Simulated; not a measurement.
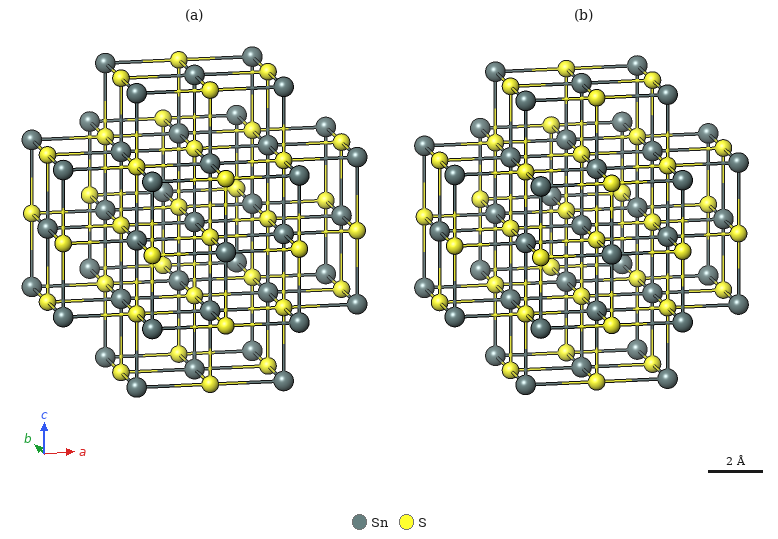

The structure of a crystal of SnS (set up in Fm-3m) before (left) and after (right) a relaxation, at one scale.

The picture is a ball-and-stick view of the conventional cell (4 times the calculation's cell), seen slightly off an axis. Lengths and directions refer to the drawn axes.

Case: relaxed at 18 GPa.

The calculation used DFT PBE+D3(BJ), scalar-relativistic, plane waves, PAW.

Input file:
```yaml
crystal:
  lattice:
    - [0.0, 2.791183821, 2.791183821]
    - [2.791183821, 0.0, 2.791183821]
    - [2.791183821, 2.791183821, 0.0]
  atoms:
    - { symbol: Sn, position: [0.5, 0.5, 0.5] }
    - { symbol: S, position: [0.0, 0.0, 0.0] }
basis:
  ecutwfc: 420
kpoints:
  mp_grid: { grid: [8, 8, 8] }
hamiltonian:
  xc: pbe
  dispersion: d3bj
scf:
  occupations: { method: fixed }
output:
  forces: true
  stress: true
  eigenvalues: true
relax:
  adjacent_minimum: "off"
  f_tol: 0.001
  max_steps: 60
  cell: { stress_tol: 0.02, p_target: 18.0 }
```

Launched with:
```bash
dft run input.yaml --threads 1 --pin off --max-ram 3072MiB --backend cpu --events-out ev --progress --plain --runs-dir out
```

> What changed between the two?

No atom moves by more than 0.005 Å relative to the cell. The volume changes by −10.0 %, with a = b = c 5.582 → 5.390 Å (−3.5 %). Some distances before and after: Sn1–S2 2.791 → 2.695 Å. The space group stays Fm-3m (No. 225). After 4 accepted moves (5 points after the start) the energy has risen by 164 meV per atom. With the target pressure of 18 GPa, the enthalpy E + pV changes by −80.8 meV per atom. All forces vanish by symmetry, so only the cell relaxes. Pressure: 7.00 GPa at the start and 17.99 GPa at the end. At 1 point the geometry stayed and the basis and grid were re-selected for the new cell (energy shift of 0.6 meV per atom at most each time).

The PBE+D3(BJ) cell relaxation behind this (2 atoms in its input) took 2.9 s of wall time on one thread of AMD EPYC 9R45 (Zen 5), with a peak memory of 0.37 GiB. The host was shared, so the time is rough. The program was a development build.
